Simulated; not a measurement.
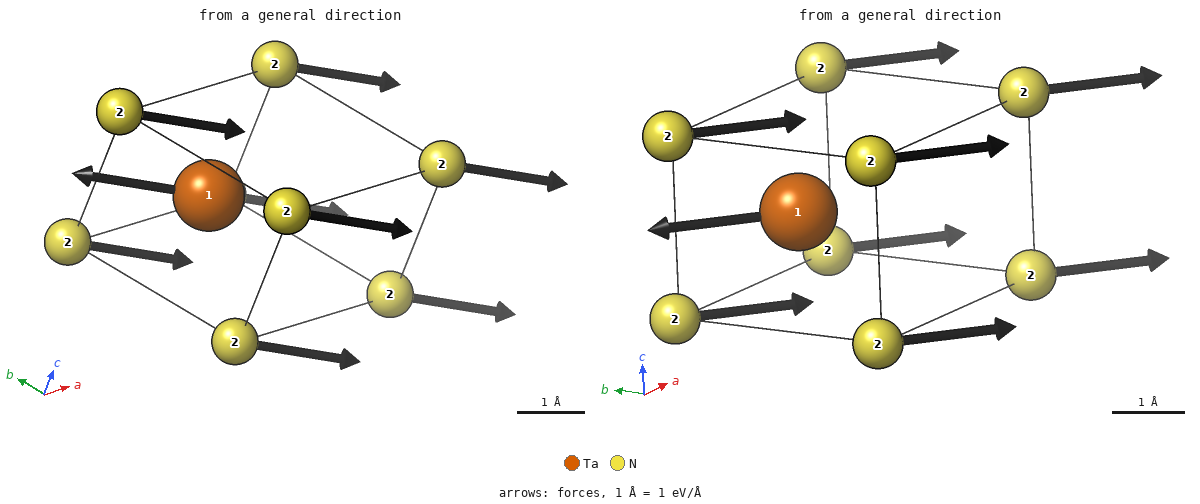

The image is a spheres-only drawing of a crystal, viewed from two general directions. The simulation cell is outlined; an atom on or near a face, edge or corner is repeated at each equivalent position. The arrows are the computed forces on the atoms.

System: TaN. Computed with DFT PBEsol, scalar-relativistic, plane waves, PAW. Settings: wavefunction cutoff 420 eV, k-grid 14×14×14, Gaussian smearing of 0.1 eV, no spin polarisation.

Question: Is the structure at a minimum of the energy?

Answer: No. The atoms still feel forces of up to about 1.7 eV/Å, far above a usual threshold of 0.01 to 0.03 eV/Å.

Question: Which atom is pushed hardest?

Answer: Ta1 and N2, about 1.7 eV/Å.

Source of the structure: a structure as deposited in the Crystallography Open Database. The cell was then strained or its atoms displaced on purpose. It went into a calculation with the program.

Time and hardware: the PBEsol single point behind this (2 atoms in its input) took 15 s (wall time) on one thread (processor not recorded). Command: `dft run input.yaml --threads 1 --pin off --max-ram 1331MiB --backend cpu --events-out ev --progress --plain --runs-dir out`. The program was a development build.
